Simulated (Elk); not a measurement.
## Zn: 7 runs along one coordinate

System: Zn (Fm-3m, 1 atom in the cell).
Method: Kohn-Sham DFT of a periodic cell, PBEsol, APW+lo converged, no spin polarisation (Elk 11.2.3 (patched build)).

The 7 runs differ only in the geometry, by an even scaling of the cell at fixed fractional positions. The structure derives from a Materials Project entry.

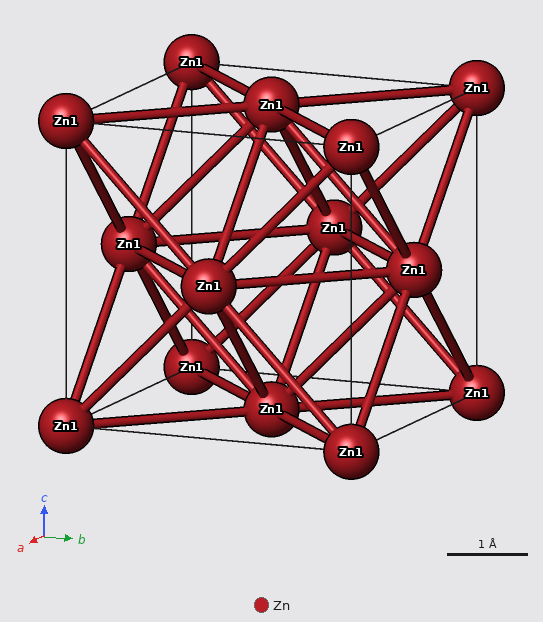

Figure 1. The structure of run 4 (ball-and-stick view of the cell 4 times as large as that of the calculation, set on its symmetry axes, seen slightly off an axis; atoms are numbered from 1 in the order of the input). An atom can appear more than once, as a periodic image.

**Input of run 4**
```
tasks
  0

xctype
  22

rgkmax
  10.0

gmaxvr
  20.0

lmaxapw
  10

lmaxo
  8

nrmtscf
  1.5

nxlo
  2

lorbcnd
  .true.

nempty
  8

epspot
  1e-06

epsengy
  1e-05

maxscl
  120

stype
  3

swidth
  0.001837466

tforce
  .true.

sppath
  './'

avec
  0.00000000000 3.71288853624 3.71288853624
  3.71288853624 0.00000000000 3.71288853624
  3.71288853624 3.71288853624 0.00000000000

atoms
  1
  'Zn.in'
  1
  0.0000000000 0.0000000000 0.0000000000   0.000 0.000 0.000

ngridk
  12 12 12
```

Command:
```bash
OMP_NUM_THREADS=2 elk
```

Lattice vectors (Å) and fractional positions of run 4:
```
   0.000000    1.964776    1.964776
   1.964776    0.000000    1.964776
   1.964776    1.964776    0.000000
Zn  0.000000  0.000000  0.000000
```

Run 5 differs from it as follows:
```diff
-  0.00000000000 3.71288853624 3.71288853624
-  3.71288853624 0.00000000000 3.71288853624
-  3.71288853624 3.71288853624 0.00000000000
+  0.00000000000 3.73747791864 3.73747791864
+  3.73747791864 0.00000000000 3.73747791864
+  3.73747791864 3.73747791864 0.00000000000
```

**Results, with one run withheld**

| run | volume per atom (Å³) | free energy per atom, from the lowest run given (meV) |
| --- | --- | --- |
| 1 | 14.259 | 0.00 |
| 2 | 14.563 | 3.35 |
| 3 | 14.866 | 9.57 |
| 4 | 15.169 | 18.30 |
| 5 | 15.473 | ? |
| 6 | 15.776 | 41.98 |
| 7 | 16.080 | 56.39 |

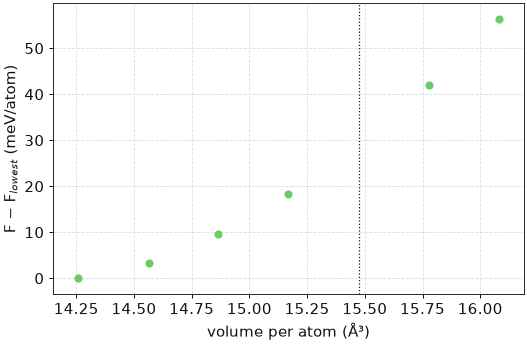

Figure 2. Free energy per atom of the runs given; the dotted line marks run 5.

Fit the runs given and predict run 5.

A cubic polynomial in V^(−2/3) (the Birch–Murnaghan form), fitted to the 6 runs given, misses them by under 0.01 meV per atom. With x = V^(−2/3) − 0.16371 Å⁻², it reads F = 16.014 − 4261.9 x + 2.6532e+05 x² + 1.3784e+06 x³ (meV per atom). At run 5 it gives 29.22 meV per atom, and the run itself gives 29.21. The fit has no minimum inside this range.

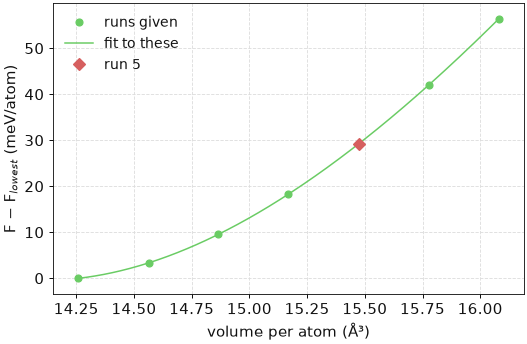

Figure 3. The fit and the withheld run.

**End of the output (run 5)**
```
[...]
 Madelung                    :     -2170.4003790019
 xc potential                :     -92.077748402873
 exchange                    :     -68.570830701667
 correlation                 :     -1.6560416642930
 electron entropic           :    -0.12925572782369E-03
 total energy                :     -1794.7135276090



Charges :
 core                        :    12.00000000
 valence                     :    18.00000000
 interstitial                :    1.099537675
 muffin-tins (core leakage)
  species : 1 (Zn)
   atom 1                    :    28.90046232     (  0.8129859725E-04)
 total in muffin-tins        :    28.90046232
 total calculated charge     :    29.99998553
 total charge                :    30.00000000
 error                       :   0.1447354896E-04

┌──────────────────────────────┐
│ Self-consistent loop stopped │
└──────────────────────────────┘

Wrote STATE.OUT

Warning : forces can be off the total's slope at a low rgkmax or by a GGA

Forces :
 species :    1 (Zn)
  atom :    1
   Hellmann-Feynman          :    -0.00000000    0.00000000    0.00000000
   IBS                       :     0.00000000   -0.00000000   -0.00000000
   total force               :     0.00000000    0.00000000    0.00000000
   total magnitude           :     0.00000000
```

Warnings of the run: forces can be off the total's slope: 2 to 8 per cent in diamond at rgkmax 7 and under, 4e-4 Ha/bohr in iron by PBE: check them with a larger rgkmax.

Time and hardware: 7 timed runs behind this (PBEsol equation of state) took 16 to 17 s of wall time each (median 17 s), on 2 threads of Arm Neoverse V1. The hosts were shared with other jobs, which can slow a run.
